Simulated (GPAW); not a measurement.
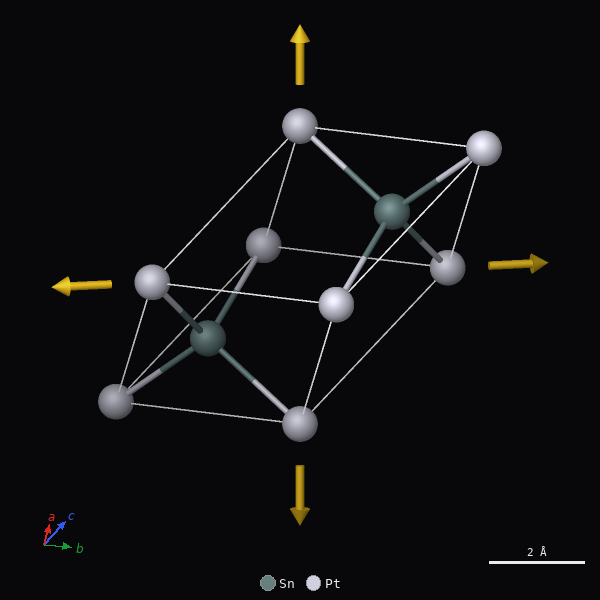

Sn₂Pt, fluorite (CaF₂ type), space group Fm-3m (No. 225). The run's cell of 3 atoms is drawn unstrained, with atoms on its boundary repeated; the arrows mark the Cartesian directions x and y, along which it is stretched or compressed while the other dimension is held. The atoms keep their fractional positions. The cell is a structure as deposited in the Crystallography Open Database.

Alike in all runs: GPAW 26.7.0; functional PBEsol; potentials PAW data sets generated in the run's folder for this functional; cutoff 600 eV; k mesh 7 × 7 × 7 on the run's cell of 3 atoms; occupations fermi-dirac, width 0.05 eV; no spin polarisation; no spin-orbit coupling. Stress is positive in compression, averaged over the directions named.

```tsv
strain (%)	ΔE (meV/atom)	stress along x/y (GPa)	stress across, z (GPa)
−4	76.0	13.18	11.65
−2	?	?	?
−1	7.2	3.98	3.37
0	0.0	1.31	1.31
+1	-0.2	-1.09	-0.51
+2	6.0	-3.23	-2.11
+4	35.0	-6.74	-4.72
```

Question: How stiff is the crystal along the strain, and what belongs in the row left out?

Answer: The slope at zero strain is -250 GPa per unit strain, so the clamped-ion biaxial stiffness at fixed height (C11 + C12 in these axes where the plane is isotropic) is about 250 GPa. The fit puts the stress at −2 % at 6.78 GPa. The run gave 6.89 GPa along, 5.71 GPa across and ΔE = 22.2 meV/atom.

Question: At which strain does the stress along the strained direction vanish?

Answer: Near +0.5 %: the cell as given is compressed along it at this level of theory (1.3 GPa), so the energy is least there and not at zero.

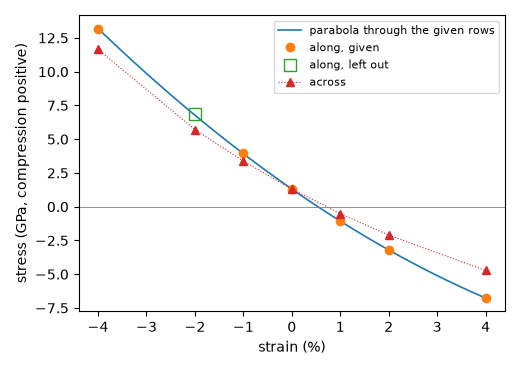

Stress against strain.

Caveat: the density grid can change from cell to cell, which puts small steps into energies and stress; spin-orbit coupling is left out, which matters for Pt, if less for volumes and forces than for levels.

Time and hardware: 7 timed runs behind this (PBEsol single point; inputs of 3 atoms) took 23 to 45 s of wall time each (median 43 s), on one thread of Intel Xeon 6975P-C (Granite Rapids). The hosts were shared with other jobs.
